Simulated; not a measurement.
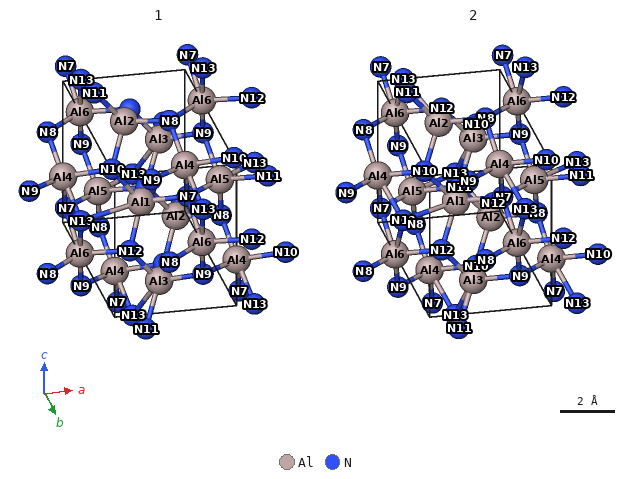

Two geometries of a defect cell of composition Al$_{6}$N$_{7}$, drawn at one scale. One is the start of a relaxation, the other its converged end. The picture is a ball-and-stick view of the cell of the calculation, seen from a free direction.

Level of theory: DFT PBE, scalar-relativistic, plane waves, PAW. (plane-wave cutoff 420 eV; k-point mesh 2 × 2 × 2; occupations gaussian; smearing width 0.01 eV; collinear spin; atoms relaxed in a fixed cell; force threshold 0.025 eV/Å; at most 45 steps)

Question: Which geometry has the lower energy?

Answer: Structure 1 is the relaxed one. Case: N interstitial, charge +0, atoms relaxed at the host's cell. The largest move is that of N13, 0.30 Å along −a. By element the largest moves are N 0.30 Å, Al 0.05 Å. The cell stays as it was. Some distances before and after: Al1–N13 2.323 → 2.504 Å, Al4–N13 2.090 → 1.913 Å, Al4–N10 1.915 → 2.015 Å, Al1–N7 1.915 → 1.864 Å. Bond angles that change, for instance: N12–Al6–N13 59.9° → 70.4°, N9–Al6–N13 168.1° → 177.6°, Al4–N13–Al5 97.0° → 106.2°. After 7 accepted moves (8 points after the start) the energy has fallen by 1.171 eV per cell of the calculation. Largest force component: 2.5 eV/Å at the start, 0.0015 eV/Å at the end. The line search rejected the trial step at point 6 of the run, counted from 0. The program noted that the starting moments weren't kept.

Limits of the set-up: the k-point mesh may be coarse for a cell with partly filled bands; the periodic images lie only 5.0 Å apart, so the values are limited by the cell's size.

Run time: the PBE relaxation behind this (13 atoms in its input) took 9.9 s on 4 threads of Arm Neoverse V1, with a peak memory of 0.4 GiB. Command: `dft run input.yaml --threads 4 --pin off --max-ram 8192MiB --backend cpu --events-out ev --progress --plain --runs-dir out`. The machine was shared, so the time is rough. The program was a development build.
